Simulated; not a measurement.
System: YN, space group Fm-3m (No. 225).

The given structure:
```
CELL_PARAMETERS angstrom
0.00000 2.43850 2.43850
2.43850 0.00000 2.43850
2.43850 2.43850 0.00000
ATOMIC_POSITIONS crystal
Y 0.00000 0.00000 0.00000
N 0.50000 0.50000 0.50000
```

Computed with an electronic-structure code: all atoms of one element of a crystal moved along a line, all else fixed, by plane-wave density functional theory with PAW datasets, free energies less that of the undisturbed cell; scalar-relativistic. Level: PBE, no spin polarisation.

wave cutoff 420 eV; k mesh 12×12×12; occupations Gaussian; smearing width 0.03 eV; k shift (0, 0, 0) (mesh steps); start as given; moved element Y; direction (0.7071, −0.7071, 0) (Cartesian unit vector).

The points at displacement −0.075, −0.025, 0.05 and 0.1 follow from computed ones by symmetry.

Predict the energy change and force along the direction (sum over moved atoms) against displacement. The displacement takes the values −0.1000, −0.0750, −0.0500, −0.0250, 0.0000, 0.0125, 0.0250, 0.0375, 0.0500, 0.0625, 0.0750, 0.0875, 0.1000 Å.

The energy change is 0.0090 eV/cell at displacement −0.1000 Å and 0.0090 eV/cell at 0.1000 Å; the lowest computed point is at displacement 0.0000 Å (0.0000 eV/cell). The force along the direction (sum over moved atoms) falls from 0.2076 eV/Å at displacement −0.1000 Å to −0.2076 eV/Å at 0.1000 Å, and changes sign near 0.000 Å. The harmonic force constant k (E = k x²/2 near the start) is 1.43 eV/Å².

```csv
displacement (Å),energy change (eV/cell),force along the direction (sum over moved atoms) (eV/Å)
-0.1000,0.0090,0.2076
-0.0750,0.0047,0.1396
-0.0500,0.0019,0.0829
-0.0250,0.0005,0.0373
0.0000,0.0000,0.0000
0.0125,0.0001,-0.0180
0.0250,0.0005,-0.0373
0.0375,0.0011,-0.0588
0.0500,0.0019,-0.0829
0.0625,0.0031,-0.1097
0.0750,0.0047,-0.1396
0.0875,0.0066,-0.1721
0.1000,0.0090,-0.2076
```

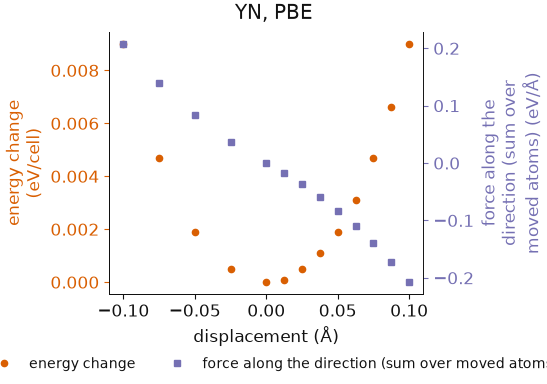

Keep in mind: reference crystal is not relaxed.

Run times: 9 of the runs behind this (PBE single point; inputs of 2 atoms) needed 2.5 to 12 s of wall time each (median 9.4 s), on one thread of Arm Neoverse V1. Launch command: `dft run input.yaml --threads 1 --pin off --max-ram 2560MiB --backend cpu --events-out ev --progress --plain --runs-dir out`. The hosts were shared with other jobs. The program was a development build.
